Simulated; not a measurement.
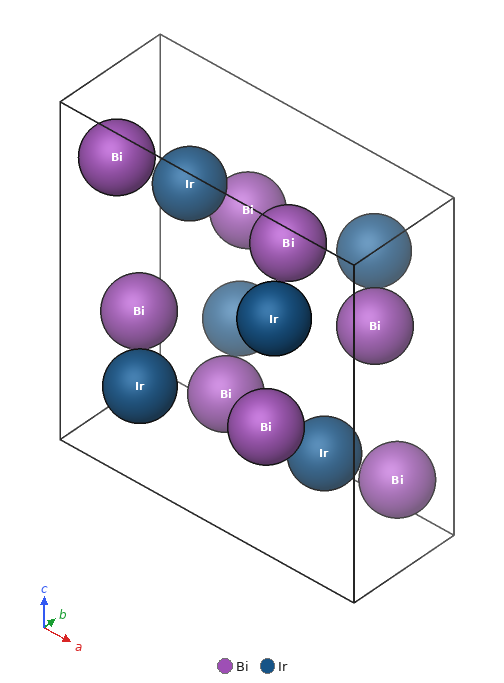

The structure above is drawn in spheres-only style and viewed slightly off an axis. The conventional unit cell is outlined; an atom on or near a face, edge or corner is repeated at each equivalent position. Cell: a = 6.937 Å, b = 6.845 Å, c = 7.022 Å, α = 90.00°, β = 115.61°, γ = 90.00°.

The stoichiometry is Bi2Ir. Space group P2_1/c (No. 14), lattice primitive monoclinic. It has 12 atoms to the cell (8 Bi, 4 Ir). Every Bi atom has three Ir and one Bi (about 2.7 to 2.8 Å to Ir, 3.1 Å to Bi) as neighbours. The Ir atoms are each bonded to six Bi in a distorted octahedral arrangement at about 2.7 to 2.8 Å.

The starting point was a structure listed in the Materials Project. Earlier steps of the study may have refined or changed the cell and positions. It was set up as input for a calculation with the program.

The PBE cell relaxation behind this (12 atoms in its input) was stopped at its time limit after 6.1 min of wall time on 2 threads of Intel Xeon Platinum 8488C (Sapphire Rapids), with a peak memory of 1.9 GiB. The host was shared, and the program was a development build.
